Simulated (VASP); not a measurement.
## GeSb₂Te₄: 6 runs along one coordinate

System: GeSb₂Te₄ (R-3m, 7 atoms in the cell).
Method: Kohn-Sham DFT of a periodic cell, PBEsol, VASP PAW PBE potentials, recommended, no spin polarisation (VASP 6.6.1).

The 6 runs differ only in the geometry, by an even scaling of the cell at fixed fractional positions. The structure derives from a Materials Project entry.

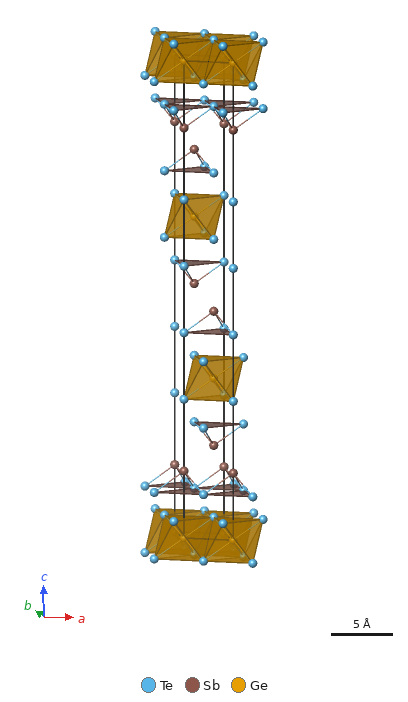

Figure 1. The structure of run 4 (polyhedral view of the cell 3 times as large as that of the calculation, set on its symmetry axes, seen slightly off an axis; polyhedra are completed across the faces of the cell). An atom can appear more than once, as a periodic image.

## INCAR of run 4
```
  PREC = Accurate
  ENCUT = 520
  EDIFF = 1E-7
  ISMEAR = -1
  SIGMA = 0.05
  LREAL = F
  LASPH = T
  NELM = 100
  ALGO = Normal
  ISIF = 2
  LWAVE = F
  LCHARG = F
  GGA = PS
  NBANDS = 33
  KPAR = 2
```

## KPOINTS of run 4
```
Automatic mesh
0
Gamma
  7 7 7
```

## POSCAR of run 4
```
GeSb2Te4
1.0
    2.1592890373      1.2466661070     13.2280394098
   -2.1592890373      1.2466661070     13.2280394098
    0.0000000000     -2.4933322139     13.2280394098
Te Sb Ge
4 2 1
Direct
    0.7089720000      0.7089720000      0.7089720000
    0.2910280000      0.2910280000      0.2910280000
    0.5696830000      0.5696830000      0.5696830000
    0.4303170000      0.4303170000      0.4303170000
    0.8594110000      0.8594110000      0.8594110000
    0.1405890000      0.1405890000      0.1405890000
    0.0000000000      0.0000000000      0.0000000000
```

Command:
```bash
cat potpaw_PBE.64/Te/POTCAR potpaw_PBE.64/Sb/POTCAR potpaw_PBE.64/Ge_d/POTCAR > POTCAR
mpirun -np 2 vasp_std > vasp.out
```

Run 5 differs from it as follows:
```diff
-    2.1592890373      1.2466661070     13.2280394098
-   -2.1592890373      1.2466661070     13.2280394098
-    0.0000000000     -2.4933322139     13.2280394098
+    2.1735893815      1.2549224145     13.3156448729
+   -2.1735893815      1.2549224145     13.3156448729
+    0.0000000000     -2.5098448290     13.3156448729
```

## Results, with one run withheld

| run | volume per atom (Å³) | free energy per atom, from the lowest run given (meV) | pressure (GPa) |
| --- | --- | --- | --- |
| 1 | 28.690 | 0.49 | 0.75 |
| 2 | 29.301 | 0.00 | −0.49 |
| 3 | 29.911 | 3.98 | −1.59 |
| 4 | 30.522 | 11.93 | −2.58 |
| 5 | 31.132 | ? | ? |
| 6 | 31.743 | 38.03 | −4.22 |

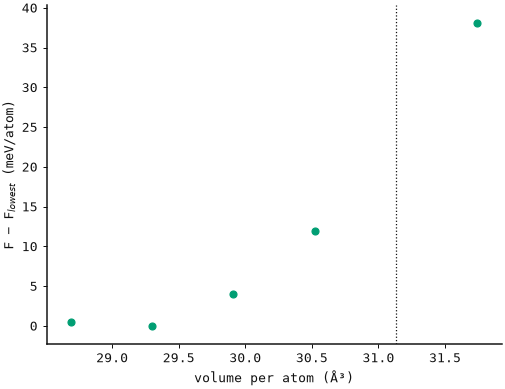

Figure 2. Free energy per atom of the runs given; the dotted line marks run 5.

Fit the runs given and predict run 5.

A cubic polynomial in V^(−2/3) (the Birch–Murnaghan form), fitted to the 5 runs given, misses them by under 0.01 meV per atom. With x = V^(−2/3) − 0.10357 Å⁻², it reads F = 4.9201 − 4715 x + 1.0439e+06 x² + 3.0209e+06 x³ (meV per atom). At run 5 it gives 23.40 meV per atom, and the run itself gives 23.41. The slope of the fit gives a pressure −dF/dV of −3.44 GPa there, and the run prints −3.45 GPa. The fit has its minimum at 29.056 Å³ per atom, where V d²F/dV² gives 58.4 GPa. Cell shape and fractional positions are held, so this is the stiffness under even scaling; the relaxed bulk modulus wasn't computed and can be far lower in a crystal of layers, chains or molecules like this one.

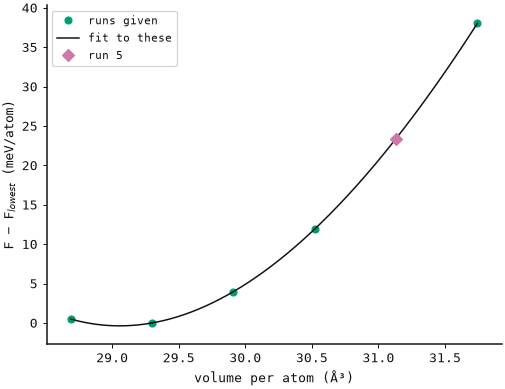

Figure 3. The fit and the withheld run.

## OSZICAR and lines of OUTCAR (run 5)
```
N       E                     dE             d eps       ncg     rms          rms(c)
DAV:   1     0.345768109645E+03    0.34577E+03   -0.18405E+04  3476   0.165E+03
DAV:   2     0.212149380614E+02   -0.32455E+03   -0.30712E+03  3275   0.425E+02
DAV:   3    -0.257527352718E+02   -0.46968E+02   -0.44983E+02  3640   0.115E+02
DAV:   4    -0.282316673375E+02   -0.24789E+01   -0.24503E+01  3416   0.311E+01
DAV:   5    -0.283170186056E+02   -0.85351E-01   -0.85171E-01  4043   0.609E+00    0.129E+01
DAV:   6    -0.281534729784E+02    0.16355E+00   -0.27564E-01  4050   0.558E+00    0.822E+00
DAV:   7    -0.282351645488E+02   -0.81692E-01   -0.34073E-01  3821   0.536E+00    0.412E+00
DAV:   8    -0.280512425978E+02    0.18392E+00   -0.10901E-01  3662   0.304E+00    0.749E-01
DAV:   9    -0.280585623049E+02   -0.73197E-02   -0.78894E-02  3309   0.104E+00    0.938E-01
DAV:  10    -0.280597134437E+02   -0.11511E-02   -0.20684E-03  3854   0.263E-01    0.123E+00
DAV:  11    -0.280576570047E+02    0.20564E-02   -0.17491E-03  3480   0.287E-01    0.560E-01
DAV:  12    -0.280576335714E+02    0.23433E-04   -0.10236E-03  3294   0.113E-01    0.192E-01
DAV:  13    -0.280576151318E+02    0.18440E-04   -0.39577E-05  3860   0.322E-02    0.160E-01
DAV:  14    -0.280576162862E+02   -0.11544E-05   -0.49896E-06  3256   0.967E-03    0.164E-01
DAV:  15    -0.280575876290E+02    0.28657E-04   -0.52538E-05  3473   0.384E-02    0.132E-01
DAV:  16    -0.280575871223E+02    0.50670E-06   -0.90939E-06  3553   0.130E-02    0.882E-02
DAV:  17    -0.280575868466E+02    0.27570E-06   -0.53597E-07  3366   0.325E-03    0.817E-02
DAV:  18    -0.280575872221E+02   -0.37548E-06   -0.34527E-08  1974   0.115E-03    0.863E-02
DAV:  19    -0.280575857464E+02    0.14757E-05   -0.17594E-06  3492   0.760E-03    0.330E-02
DAV:  20    -0.280575851381E+02    0.60829E-06   -0.16872E-06  3467   0.542E-03    0.100E-02
DAV:  21    -0.280575849791E+02    0.15900E-06   -0.13015E-07  1897   0.219E-03    0.728E-03
DAV:  22    -0.280575849370E+02    0.42106E-07   -0.26376E-08  1545   0.107E-03
   1 F= -.28057585E+02 E0= -.28049690E+02  d E =-.157892E-01
[... from OUTCAR:]
  free energy    TOTEN  =       -28.05758494 eV
  energy without entropy =      -28.04179574  energy(sigma->0) =      -28.04969034
 E-fermi :   6.0586     XC(G=0):  -9.5343     alpha+bet :-10.9469
  free  energy   TOTEN  =       -28.0575849370 eV
  energy  without entropy=      -28.0417957448  energy(sigma->0) =      -28.04969034
```

Wall times with 7 atoms in the input: PBEsol equation of state (5 runs), 24 to 33 min each; PBEsol single point, 32 min. They ran on 2 MPI ranks of Intel Xeon 6975P-C (Granite Rapids). This isn't a like-for-like benchmark. The hosts were shared with other jobs.
